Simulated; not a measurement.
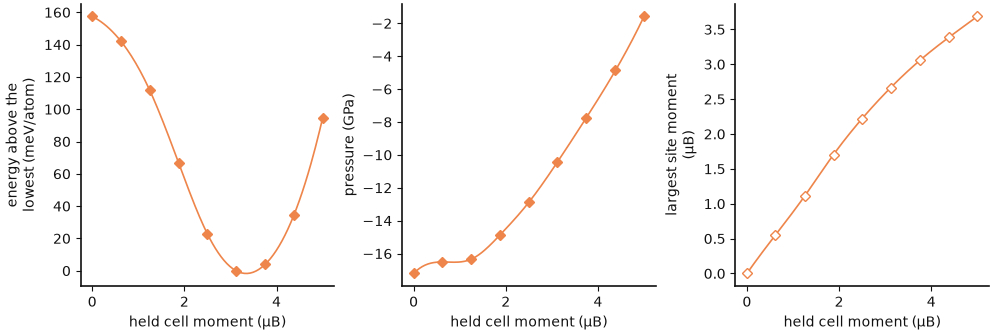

The picture above shows the energy above the lowest, pressure and largest site moment against held cell moment for FeBiO₃, space group R-3m (No. 166).

Cell as given: a = 3.952 Å, b = 3.952 Å, c = 3.952 Å, α = 89.60°, β = 89.60°, γ = 89.60°; 5 atoms.

How it was computed, with an electronic-structure code: fixed-spin-moment curve at fixed atoms: the total collinear moment of the cell is held, energies count from the lowest point of the curve, pressure is positive in compression; plane-wave DFT of a periodic cell. Level: PBE, collinear spin.

```csv
setting,value
cell charge,0 e
exact exchange fraction,0
potentials,PAW default
wave cutoff,420 eV
k mesh,12x12x12
occupation rule,Gaussian
occupation width,0.1 eV
```

Give the values behind the plot as a table.

```tsv
held cell moment (μB)	energy above the lowest (meV/atom)	pressure (GPa)	largest site moment (μB)
0.00	157	-17.2	0.000
0.62	142	-16.5	0.552
1.25	112	-16.3	1.107
1.88	66	-14.9	1.705
2.50	23	-12.9	2.221
3.12	0	-10.4	2.665
3.75	4	-7.7	3.054
4.38	35	-4.9	3.385
5.00	95	-1.6	3.686
```

Limits of the calculation: one run started without moments.

Time and hardware: 9 timed runs behind this (PBE single point; inputs of 5 atoms) took 43 s to 2.4 min of wall time each (median 1.8 min), on one thread of Arm Neoverse V1. Launch command: `dft run input.yaml --threads 1 --pin off --max-ram 2560MiB --backend cpu --events-out ev --progress --plain --runs-dir out`. The hosts were shared with other jobs. The program was a development build.
